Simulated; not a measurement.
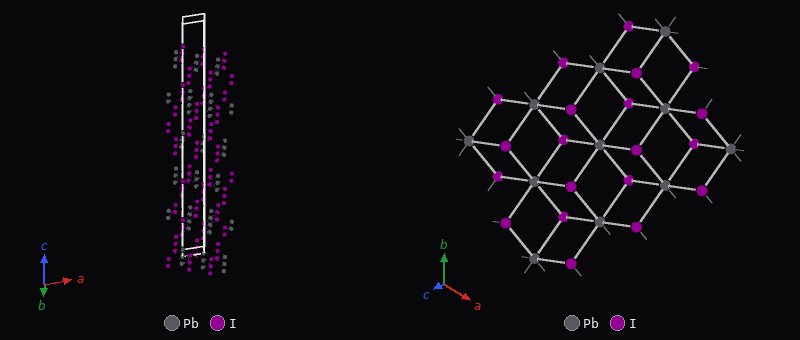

Left: the structure. Right: its underlying net. Nodes are coloured by element. One layer is drawn. Short stubs are edges that leave the cut-out.

PbI2 (space group R-3m, No. 166): coordinates from a relaxation with the program, DFT PBE, scalar-relativistic, plane waves, PAW.

Bonds are taken as I–Pb below 3.7 Å; no other contact counts. Simplification: prune 0- and 1-connected atoms, fold 2-connected ones into links.

The result is a binodal (3,6)-connected, two-periodic (layers) net: I is a 3-connected node; Pb is a 6-connected node, in the ratio 2:1. It is the kgd net, known from the layers of CdI2 (1T type). The layers lie parallel to (001).

```tsv
node	links	point symbol	coordination sequence
I	3	4^3	3 12 9 24 15 36 21 48
Pb	6	4^6.6^6.8^3	6 6 18 12 30 18 42 24
```

Run time: a run of the PBE cell relaxation behind this (6 atoms in its input) took 3.1 min on one thread of Arm Neoverse V1. The host was shared with other jobs. The program was a development build.
